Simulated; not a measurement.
**LaAu$_{2}$: densities and their changes**

Space group Imma. The cell comes from a database of computed structures, not from a measurement.

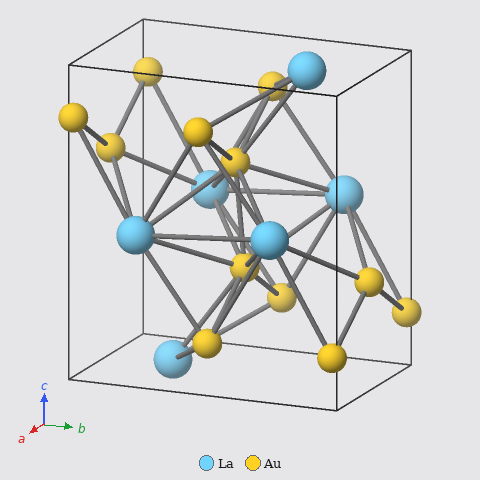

The conventional cell.

```
La Au
1.0
     4.73000    0.00000    0.00000
     0.00000    7.41127    0.00000
     0.00000    0.00000    8.27734
La Au
4 8
Direct
  0.50000 0.75000 0.98355
  0.00000 0.25000 0.48355
  0.50000 0.25000 0.01645
  0.00000 0.75000 0.51645
  0.50000 0.51718 0.33439
  0.00000 0.01718 0.83439
  0.50000 0.48282 0.66561
  0.00000 0.98282 0.16561
  0.50000 0.01718 0.66561
  0.00000 0.51718 0.16561
  0.50000 0.98282 0.33439
  0.00000 0.48282 0.83439
```

The calculation used an electronic-structure code, DFT PBE, scalar-relativistic, plane waves, PAW.

Core electrons are frozen (PAW), so the maps are meaningful between the atoms, not at the nuclei.

Part 1: Bonding charge

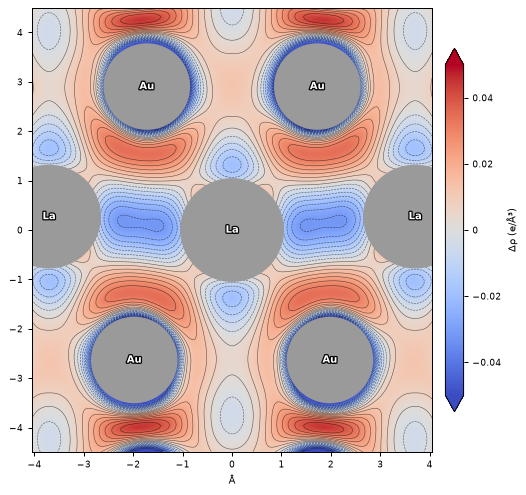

*Bonding charge density, ρ(crystal) − Σ ρ(neutral atoms): a map on the (100) plane of the conventional cell, with grey discs over the atomic cores. Cores are masked to 1.0 Å (La) and 0.9 Å (Au).*

Q: What does the deformation density say about the bonding?

A: Au–Au (2.75 Å): Δρ is +0.04 e/Å³ at the midpoint.
- Au–La (3.29 Å): Δρ is +0.02 e/Å³ at the midpoint.
- Over the whole cell, outside the masked cores, the largest gain, 0.05 e/Å³, lies 1.4 Å from a gold nucleus, and the largest loss lies at the edge of the masked core of Au.
- In all about 0.25 e an atom is rearranged against the free atoms.
- Bader charges: La +1.58 and Au −0.79 e. Among metals such charges hang on how the charge between the atoms is shared out.

Part 2: States by energy

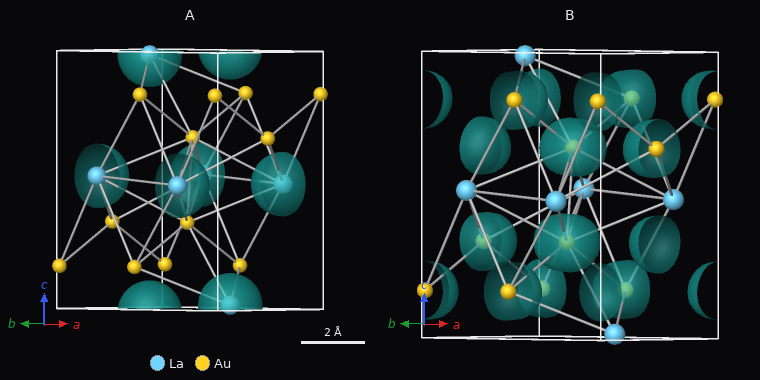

LaAu$_{2}$: densities of the states in two energy windows, as isosurfaces (each at a level of its own) in the conventional cell.

Q: The windows, about the Fermi level, are −17.3 to −16.3 eV and −5.0 to −2.5 eV. Which panel shows which?

A: Panel A: −17.3 to −16.3 eV, a separate group of bands (semicore or deep states), mainly La 5p (over 95 %).
Panel B: −5.0 to −2.5 eV, the middle third of the occupied valence band, mainly Au 5d (85 %).
The characters are Löwdin shares on a minimal set of atomic orbitals.

Part 3: Taking out a sublattice

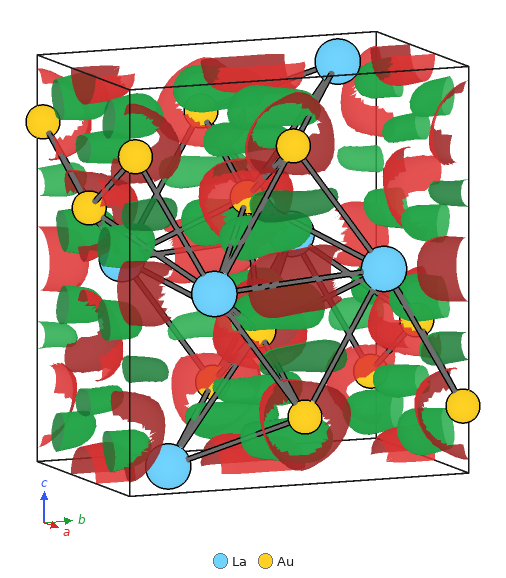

Density of the crystal less the densities of its La sublattice and of the rest (Au), each computed alone with the atoms in place (the rest without spin, the La sublattice without): green surfaces at +0.03 and red ones at −0.03 e/Å³, in the conventional cell seen slightly off an axis (the regions close to the nuclei are left out). Cores are masked to 1.0 Å (La) and 0.9 Å (Au).

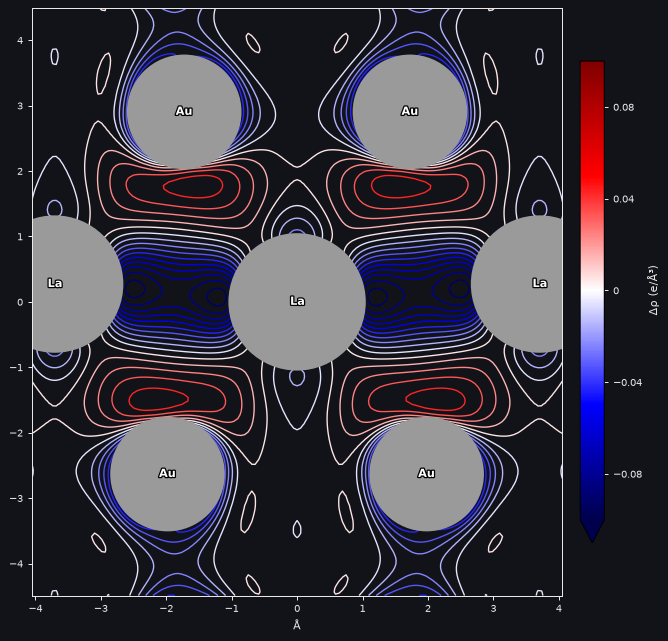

Also shown: a map on the (100) plane of the conventional cell, with grey discs over the atomic cores.

Q: Which way does charge flow, and where does it go?

A: Over the whole cell, outside the masked cores, the largest gain, 0.05 e/Å³, lies 1.2 Å from a gold nucleus, and the largest loss, 0.09 e/Å³, lies 1.2 Å from a lanthanum nucleus. About 0.6 e is rearranged for each La atom. By Bader's partition La carries +1.58 e, so it gives electrons to the rest. Among metals such charges hang on how the charge between the atoms is shared out.

Q: How much energy binds the La sublattice to the rest, with both frozen?

A: E(crystal) − E(La sublattice) − E(rest) is −5.6 eV for each La atom (negative: bound). The references are the frozen sublattices, not the elements, so this isn't a formation energy. A moment in a sublattice run without spin would make it less negative.

Run times: 4 timed runs behind this (inputs of 2 to 6 atoms) took 29 to 99 s of wall time each, on 2 threads of Arm Neoverse N1. Launch command: `dft run input.yaml --threads 2 --pin off --max-ram 4096MiB --backend cpu --events-out ev --progress --plain --runs-dir out`. The hosts were shared, so the times are rough. The program was a development build.
